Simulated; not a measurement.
**Two runs on In2SbAs**

System: In2SbAs (R3m, 16 atoms in the cell).
Method of run A: DFT PBE, scalar-relativistic, plane waves, PAW, no spin polarisation.

The structure derives from a Materials Project entry. Text and figures count atoms from 1; the logs count them from 0 in places.

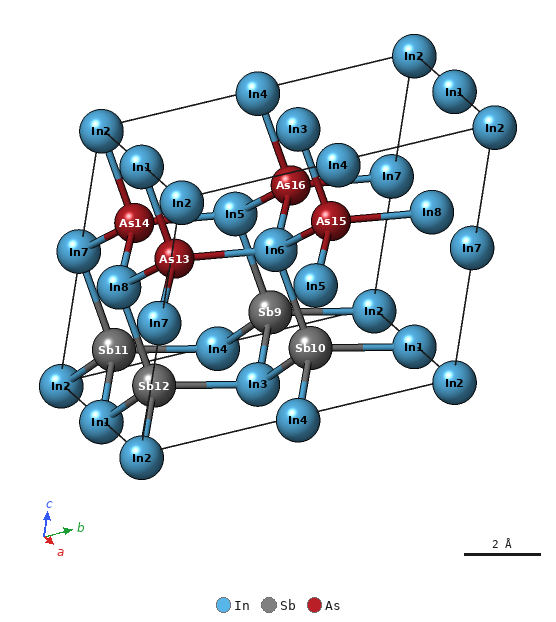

**Figure 1.** The input geometry (ball-and-stick view of the cell of the calculation, seen slightly off an axis; atoms are numbered from 1 in the order of the input). An atom can appear more than once, as a periodic image. Near neighbours in the periodic cell (some may lie outside the picture): In has 1 As at 2.68 Å and 3 Sb at 2.82 Å; In has 3 As at 2.74 Å and 1 Sb at 2.87 Å; Sb has 4 In at 2.82 to 2.87 Å; As has 4 In at 2.68 to 2.74 Å.

**The input, run A**
```yaml
crystal:
  lattice:
    - [4.535901826, -7.8564124208, 0.0]
    - [9.071803652, 0.0, 0.0]
    - [4.535901826, -2.6188041402, 7.41306685]
  atoms:
    - { symbol: In, position: [0.5048551508, 0.0048551508, 0.9854345477] }
    - { symbol: In, position: [0.0048551508, 0.0048551508, 0.9854345477] }
    - { symbol: In, position: [0.5048551508, 0.5048551508, 0.9854345477] }
    - { symbol: In, position: [0.0048551508, 0.5048551508, 0.9854345477] }
    - { symbol: In, position: [0.9954014862, 0.4954014862, 0.5137955414] }
    - { symbol: In, position: [0.4954014862, 0.4954014862, 0.5137955414] }
    - { symbol: In, position: [0.9954014862, 0.9954014862, 0.5137955414] }
    - { symbol: In, position: [0.4954014862, 0.9954014862, 0.5137955414] }
    - { symbol: Sb, position: [0.1244827592, 0.6244827592, 0.1265517224] }
    - { symbol: Sb, position: [0.6244827592, 0.6244827592, 0.1265517224] }
    - { symbol: Sb, position: [0.1244827592, 0.1244827592, 0.1265517224] }
    - { symbol: Sb, position: [0.6244827592, 0.1244827592, 0.1265517224] }
    - { symbol: As, position: [0.6252606039, 0.1252606039, 0.6242181884] }
    - { symbol: As, position: [0.1252606039, 0.1252606039, 0.6242181884] }
    - { symbol: As, position: [0.6252606039, 0.6252606039, 0.6242181884] }
    - { symbol: As, position: [0.1252606039, 0.6252606039, 0.6242181884] }
basis:
  ecutwfc: 420
kpoints:
  mp_grid: { grid: [3, 3, 2], shift: [0.0, 0.0, 0.5] }
hamiltonian:
  xc: pbe
scf:
  occupations: { method: fermi_dirac, width: 0.1896 }
output:
  forces: true
  stress: true
  eigenvalues: true
```

Launched with:
```bash
dft run input.yaml --threads 4 --pin off --max-ram 9216MiB --backend cpu --events-out ev --progress --plain --runs-dir out
```

Hardware: 4 threads of Intel Xeon @ 2.50GHz (Skylake/Cascade Lake), 189 GiB of memory available, shared host.

**Output, shortened to warnings, some set-up lines, iterations and results (run A)**
```
Warning: crystal.symmetry: narrowed to the stabiliser of the k-point mesh — unitary ops 24 → 8; excluded 16 operations that carry a point of the 3×3×2 mesh (shift [0, 0, 0.5]) off the mesh (the run samples exactly the mesh kpoints.mp_grid names, as under crystal.symmetry.detect: false, and its converged state has the mesh's symmetry, not the crystal's; ε∞, the Born charges and the force constants …
Basis set: ecut = 420 eV, 10381 PW (Γ), exchange–correlation on 128×128×128 points (8 copies of the dense FFT grid, shifted against one another)
Symmetry: 8 space group operations
k-points: 6 of 18 (time reversal used)
Initial density: superposition of atomic densities (neutral atoms: chi_scale 0, normalization atom), corrected by the library's trained network
[...]
SCF iter   1: F=—  HF=-90148.034747 eV  |F-HF|=—  |Δ(HF+E_count)|=         —  Δρ=2.55e-3  dr2=9.34e-2  ethr=1.77e-3  ⟨swp⟩=6.3  Hψ=3162  notcnv=0  defer=3
SCF iter   2: F=—  HF=-90148.006177 eV  |F-HF|=—  |Δ(HF+E_count)|=   2.86e-2  Δρ=1.55e-3  dr2=3.57e-2  ethr=4.17e-5  ⟨swp⟩=2.0  Hψ=1162  notcnv=0  defer=3
SCF iter   3: F=—  HF=-90148.000542 eV  |F-HF|=—  |Δ(HF+E_count)|=   5.63e-3  Δρ=7.47e-4  dr2=6.31e-3  ethr=1.60e-5  ⟨swp⟩=3.0  Hψ=1291  notcnv=0  defer=3
SCF iter   4: F=—  HF=-90148.000349 eV  |F-HF|=—  |Δ(HF+E_count)|=   1.93e-4  Δρ=3.92e-4  dr2=1.91e-3  ethr=2.82e-6  ⟨swp⟩=2.0  Hψ=933  notcnv=0  defer=3
SCF iter   5: F=—  HF=-90148.001025 eV  |F-HF|=—  |Δ(HF+E_count)|=   6.76e-4  Δρ=2.15e-4  dr2=3.21e-4  ethr=8.52e-7  ⟨swp⟩=2.0  Hψ=1301  notcnv=0  defer=3
SCF iter   6: F=—  HF=-90148.001062 eV  |F-HF|=—  |Δ(HF+E_count)|=   3.70e-5  Δρ=5.88e-5  dr2=4.84e-5  ethr=1.43e-7  ⟨swp⟩=2.0  Hψ=1515  notcnv=0  defer=3
SCF iter   7: F=—  HF=-90148.000653 eV  |F-HF|=—  |Δ(HF+E_count)|=   4.09e-4  Δρ=2.99e-5  dr2=1.66e-5  ethr=2.16e-8  ⟨swp⟩=2.0  Hψ=1515  notcnv=0  defer=3
SCF iter   8: F=—  HF=-90148.000660 eV  |F-HF|=—  |Δ(HF+E_count)|=   7.02e-6  Δρ=1.92e-5  dr2=4.97e-6  ethr=7.42e-9  ⟨swp⟩=2.0  Hψ=1057  notcnv=0  defer=3
SCF iter   9: F=—  HF=-90148.000662 eV  |F-HF|=—  |Δ(HF+E_count)|=   1.83e-6  Δρ=6.24e-6  dr2=5.79e-7  ethr=2.22e-9  ⟨swp⟩=2.0  Hψ=1303  notcnv=0  defer=3
SCF iter  10: F=-90148.000663 eV  HF=-90148.000663 eV  |F-HF|=9.43e-8  |Δ(HF+E_count)|=   3.23e-7  Δρ=2.61e-6  dr2=6.61e-8  ethr=4.46e-11  ⟨swp⟩=7.7  Hψ=3866  notcnv=0
SCF 1 converged in 10 iterations: F = -90148.000663 eV  dr2 = 6.61e-8
SCF converged after 10 iterations
Free energy (F): -90148.000663 eV
Harris-Foulkes:  -90148.000663 eV  (|F-HF|=9.43e-8)
Internal energy: -90147.821911 eV  (E = F + TS)
E sigma→0 (E₀):  -90147.911287 eV
Entropy (-TS):   -0.178752 eV (-11.172 meV/atom)
Fermi energy:    7.014354 eV
--- Per-component energies (eV) ---
  E_band       = -2464.552290
  E_kinetic    = 3176.546510
  E_local      = -26738.545551  (includes V_loc(G=0)·N_el)
  E_nonlocal   = 1705.283820
  E_hartree    = 12183.259126
  E_xc         = -2587.430673
  E_vxc        = -1488.873377  (∫ρ·V_xc dr)
  E_paw        = -58886.107461  (= ΣΔE_a)
  E_vpaw       = -3485.476647  (= ΣTr[D̂ρ^β])
  E_aug_tail   = 0.000229  (compensation charges beyond the density's cutoff)
  E_ewald      = -19000.827911
  E_smearing   = -0.178752  (= −TS)
  E_closure    = -0.000000  (closes the sum)
  Σ components = -90148.000663   (vs F -90148.000663, Δ=0.00e0)
--- Forces (eV/Å), atoms counted from 1 ---
  atom   1  In     0.00516330    -0.00298103    -0.05955143
  atom   2  In     0.00516330    -0.00298103    -0.05955143
  atom   3  In     0.00516330    -0.00298103    -0.05955143
  atom   4  In     0.00516330    -0.00298103    -0.05955143
  atom   5  In     0.00557174    -0.00321685     0.07115257
  atom   6  In     0.00557174    -0.00321685     0.07115257
  atom   7  In     0.00557174    -0.00321685     0.07115257
  atom   8  In     0.00557174    -0.00321685     0.07115257
  atom   9  Sb    -0.00564454     0.00325888     0.02858308
  atom  10  Sb    -0.00564454     0.00325888     0.02858308
  atom  11  Sb    -0.00564454     0.00325888     0.02858308
  atom  12  Sb    -0.00564454     0.00325888     0.02858308
  atom  13  As    -0.00508842     0.00293780    -0.04017884
  atom  14  As    -0.00508842     0.00293780    -0.04017884
  atom  15  As    -0.00508842     0.00293780    -0.04017884
  atom  16  As    -0.00508842     0.00293780    -0.04017884
  max |Σ_I F_I| component: 2.16e-5 eV/Å
--- Stress (GPa, compression-positive) ---
        0.107489       0.059943      -0.182207
        0.059943       0.176706       0.105197
       -0.182207       0.105197      -0.144991
  P = ⅓ Tr σ = 0.0464 GPa (0.464 kbar)
```

The input of run B differs as follows (lines with − go, lines with + come):
```diff
-  occupations: { method: fermi_dirac, width: 0.1896 }
+  occupations: { method: fermi_dirac, width: 0.1034 }
```

What does this change do to the results?

The energy of run B (smearing taken to zero) is 0.7 meV per atom lower, which measures how much it depends on this numerical setting. The largest force goes from 0.071 to 0.040 eV/Å. The free energy holds the term −TS of the smearing, so it falls as the width grows. The SCF takes 8 iterations against 10.

**Output, shortened to warnings, some set-up lines, iterations and results (run B)**
```
Warning: crystal.symmetry: narrowed to the stabiliser of the k-point mesh — unitary ops 24 → 8; excluded 16 operations that carry a point of the 3×3×2 mesh (shift [0, 0, 0.5]) off the mesh (the run samples exactly the mesh kpoints.mp_grid names, as under crystal.symmetry.detect: false, and its converged state has the mesh's symmetry, not the crystal's; ε∞, the Born charges and the force constants …
Basis set: ecut = 420 eV, 10381 PW (Γ), exchange–correlation on 128×128×128 points (8 copies of the dense FFT grid, shifted against one another)
Symmetry: 8 space group operations
k-points: 6 of 18 (time reversal used)
Initial density: superposition of atomic densities (neutral atoms: chi_scale 0, normalization atom), corrected by the library's trained network
[...]
SCF iter   1: F=—  HF=-90147.980607 eV  |F-HF|=—  |Δ(HF+E_count)|=         —  Δρ=2.54e-3  dr2=1.04e-1  ethr=1.77e-3  ⟨swp⟩=6.2  Hψ=3091  notcnv=0
SCF iter   2: F=—  HF=-90147.945279 eV  |F-HF|=—  |Δ(HF+E_count)|=   3.53e-2  Δρ=1.09e-3  dr2=1.37e-2  ethr=4.63e-5  ⟨swp⟩=2.0  Hψ=1272  notcnv=0  defer=2
SCF iter   3: F=—  HF=-90147.943964 eV  |F-HF|=—  |Δ(HF+E_count)|=   1.31e-3  Δρ=4.10e-4  dr2=2.07e-3  ethr=6.11e-6  ⟨swp⟩=3.0  Hψ=1452  notcnv=0
SCF iter   4: F=—  HF=-90147.944682 eV  |F-HF|=—  |Δ(HF+E_count)|=   7.17e-4  Δρ=1.68e-4  dr2=3.11e-4  ethr=9.22e-7  ⟨swp⟩=2.0  Hψ=972  notcnv=0
SCF iter   5: F=—  HF=-90147.944988 eV  |F-HF|=—  |Δ(HF+E_count)|=   3.06e-4  Δρ=5.01e-5  dr2=2.05e-5  ethr=1.39e-7  ⟨swp⟩=4.2  Hψ=2030  notcnv=0  defer=30
SCF iter   6: F=—  HF=-90147.944713 eV  |F-HF|=—  |Δ(HF+E_count)|=   2.75e-4  Δρ=2.03e-5  dr2=2.73e-6  ethr=9.14e-9  ⟨swp⟩=2.0  Hψ=1609  notcnv=0  defer=30
SCF iter   7: F=—  HF=-90147.944719 eV  |F-HF|=—  |Δ(HF+E_count)|=   6.64e-6  Δρ=6.11e-6  dr2=2.33e-7  ethr=1.22e-9  ⟨swp⟩=2.0  Hψ=1455  notcnv=0  defer=30
SCF iter   8: F=-90147.944720 eV  HF=-90147.944720 eV  |F-HF|=2.13e-8  |Δ(HF+E_count)|=   8.55e-7  Δρ=1.73e-6  dr2=2.42e-8  ethr=4.46e-11  ⟨swp⟩=12.0  Hψ=3906  notcnv=0
SCF 1 converged in 8 iterations: F = -90147.944720 eV  dr2 = 2.42e-8
SCF converged after 8 iterations
Free energy (F): -90147.944720 eV
Harris-Foulkes:  -90147.944720 eV  (|F-HF|=2.13e-8)
Internal energy: -90147.900276 eV  (E = F + TS)
E sigma→0 (E₀):  -90147.922498 eV
Entropy (-TS):   -0.044444 eV (-2.778 meV/atom)
Fermi energy:    6.917278 eV
--- Per-component energies (eV) ---
  E_band       = -2464.486274
  E_kinetic    = 3176.554263
  E_local      = -26738.927698  (includes V_loc(G=0)·N_el)
  E_nonlocal   = 1705.467573
  E_hartree    = 12183.659159
  E_xc         = -2587.294592
  E_vxc        = -1488.727541  (∫ρ·V_xc dr)
  E_paw        = -58886.531299  (= ΣΔE_a)
  E_vpaw       = -3486.169994  (= ΣTr[D̂ρ^β])
  E_aug_tail   = 0.000229  (compensation charges beyond the density's cutoff)
  E_ewald      = -19000.827911
  E_smearing   = -0.044444  (= −TS)
  E_closure    = 0.000000  (closes the sum)
  Σ components = -90147.944720   (vs F -90147.944720, Δ=0.00e0)
--- Forces (eV/Å), atoms counted from 1 ---
  atom   1  In     0.00650371    -0.00375492    -0.02822922
  atom   2  In     0.00650371    -0.00375492    -0.02822922
  atom   3  In     0.00650371    -0.00375492    -0.02822922
  atom   4  In     0.00650371    -0.00375492    -0.02822922
  atom   5  In     0.00870014    -0.00502303     0.03871432
  atom   6  In     0.00870014    -0.00502303     0.03871432
  atom   7  In     0.00870014    -0.00502303     0.03871432
  atom   8  In     0.00870014    -0.00502303     0.03871432
  atom   9  Sb    -0.00727620     0.00420091     0.01139608
  atom  10  Sb    -0.00727620     0.00420091     0.01139608
  atom  11  Sb    -0.00727620     0.00420091     0.01139608
  atom  12  Sb    -0.00727620     0.00420091     0.01139608
  atom  13  As    -0.00792987     0.00457831    -0.02186795
  atom  14  As    -0.00792987     0.00457831    -0.02186795
  atom  15  As    -0.00792987     0.00457831    -0.02186795
  atom  16  As    -0.00792987     0.00457831    -0.02186795
  max |Σ_I F_I| component: 5.29e-5 eV/Å
--- Stress (GPa, compression-positive) ---
        0.057295       0.049393      -0.177264
        0.049393       0.114329       0.102343
       -0.177264       0.102343      -0.206128
  P = ⅓ Tr σ = -0.0115 GPa (-0.115 kbar)
```

**The two runs side by side**

```tsv
quantity	run A	run B
outcome	converged	converged
free energy per atom (eV)	−5634.2500	−5634.2465
energy per atom, smearing taken to zero (eV)	−5634.2445	−5634.2452
pressure (GPa)	0.05	−0.01
largest force (eV/Å)	0.071	0.040
SCF iterations	10	8
irreducible k-points	6	6
plane waves at Γ	10381	10381
wall time (shared host)	26 s	25 s
```

For both runs: Warnings: the k-point mesh lowers the symmetry that the run can use.
